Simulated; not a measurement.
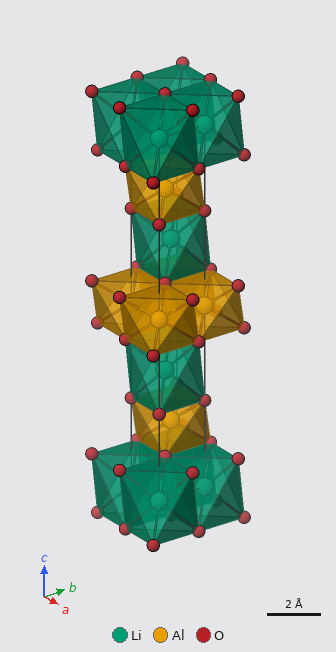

This is solid LiAlO2 (set up in R-3m) in its unrelaxed database cell. Style: polyhedral. Shown: the conventional cell (3 times the calculation's cell), slightly off an axis. Lengths and directions refer to the drawn axes.

The calculation used DFT PBE, scalar-relativistic, plane waves, PAW. Set-up: plane-wave cutoff 420 eV; k-point mesh 9 × 9 × 9; occupations gaussian; smearing width 0.02 eV; no spin polarisation.

Change: The cell is strained by +8.3 % along c and −0.7 % across it (volume +6.8 %) and the O atoms are displaced by 0.09 Å relative to the cell. No relaxation follows.

Q: What does the calculation give for the changed structure?

A: Among the bonded contacts that change: Al–O 1.906 → 1.996 Å. The space group stays R-3m (No. 166). Energy change: +114 meV per atom. Pressure: 7.2 GPa before, −8.4 GPa after. The principal stresses (compression positive) are −34.0 GPa along c and 4.4 GPa across it. The largest forces, 2.6 eV/Å, act on 2 O atoms of the calculation's cell. The forces point straight back along the displacements (cosine −1.00).

The changed structure in the same view:

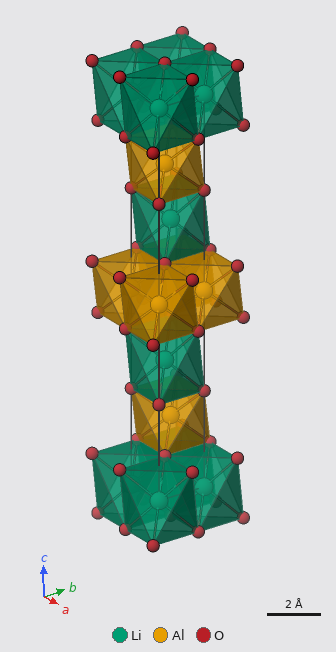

Timing: of two timed runs behind this (PBE single point; inputs of 4 atoms), the shorter took 5.2 s of wall time and the longer 5.7 s, on one thread (processor not recorded). Launch command: `dft run input.yaml --threads 1 --pin off --max-ram 1331MiB --backend cpu --events-out ev --progress --plain --runs-dir out`. The program was a development build.
